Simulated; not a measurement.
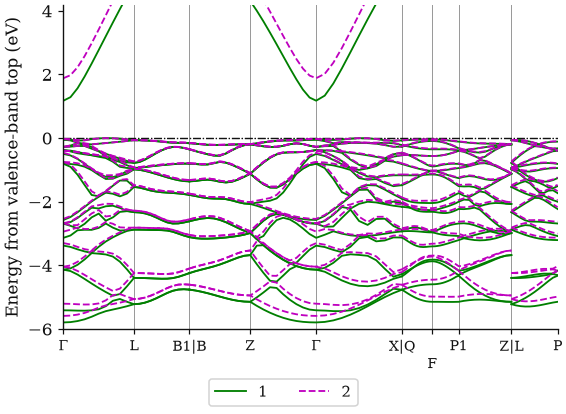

Band structures of corundum-type In$_{2}$O$_{3}$, space group R-3c (No. 167), 10 atoms in the primitive cell (a = 5.487 Å, c = 14.510 Å (hexagonal axes)), by two methods on the same cell. Each is counted from its own valence-band top.

> Which curve is which? The methods: r2SCAN, LDA.

1 is LDA; 2 is r2SCAN. LDA gives a gap of 1.18 eV along the path and r2SCAN gives a gap of 1.88 eV along the path.

Settings. LDA: built-in PAW, no spin polarisation, no spin-orbit coupling, 6×6×6 k mesh, 420 eV cutoff, Fermi-Dirac smearing of 0.05 eV. r2SCAN: built-in PAW, no spin polarisation, no spin-orbit coupling, 6×6×6 k mesh, 500 eV cutoff, Fermi-Dirac smearing of 0.05 eV.

In reduced coordinates of the cell that was run, L is (0.5, 0, 0), B1 is (0.5, 0.238, −0.238), B is (0.762, 0.5, 0.238), Z is (0.5, 0.5, 0.5), X is (0.369, 0, −0.369), Q is (0.631, 0.369, 0), F is (0.5, 0.5, 0), P1 is (0.631, 0.631, 0.238) and P is (0.762, 0.369, 0.369). The PAW data sets were made with another functional. LDA, GGA and most meta-GGA functionals understate gaps. The usual form of In2O3 is bixbyite.

Wall time of the runs with 10 atoms in the input: LDA band structure, 10 s; r2SCAN band structure, 13 s. They ran on 4 threads of Intel Xeon Platinum 8375C (Ice Lake). This isn't a like-for-like benchmark. The hosts were shared with other jobs. The program was a development build.
